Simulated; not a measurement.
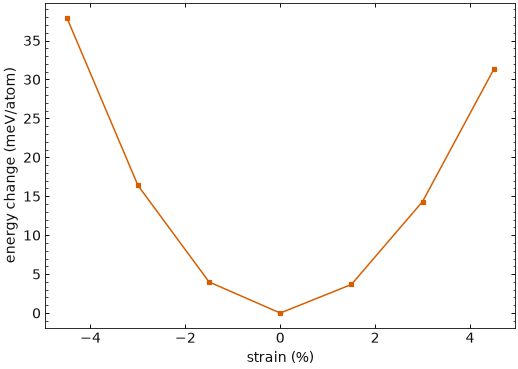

The picture above shows the energy change against strain.

Calculation: energy, stress and cell of a relaxed crystal along a series of strains, atoms and what the cell freedom names relaxed within the symmetry; stress is positive in compression; plane waves with PAW datasets, Γ-centred k mesh; energies extrapolated to zero smearing. Level: PBE, no spin polarisation.

### For which of these solids was it computed?
A. Ta, Im-3m (No. 229), 18.3 Å³/atom, strain kind uniaxial a
B. AlGaP₂, P-4m2 (No. 115), 20.9 Å³/atom, strain kind biaxial ab
C. Ag, Fm-3m (No. 225), 17.8 Å³/atom, strain kind isotropic

B, AlGaP₂: energy change from 0.00 meV/atom to 37.95 meV/atom. The others give: Ag, energy change from 0 meV/atom to 117 meV/atom; Ta, energy change from 0.00 meV/atom to 29.06 meV/atom.

For Ag, limits of the calculation: given cell holds a small stress on this mesh.

Cost: 21 timed runs behind this (inputs of 2 to 4 atoms) needed 2.4 to 50 s of wall time each (median 31 s), on one thread of various AMD EPYC and Intel Xeon processors. The hosts were shared, and the program was a development build.
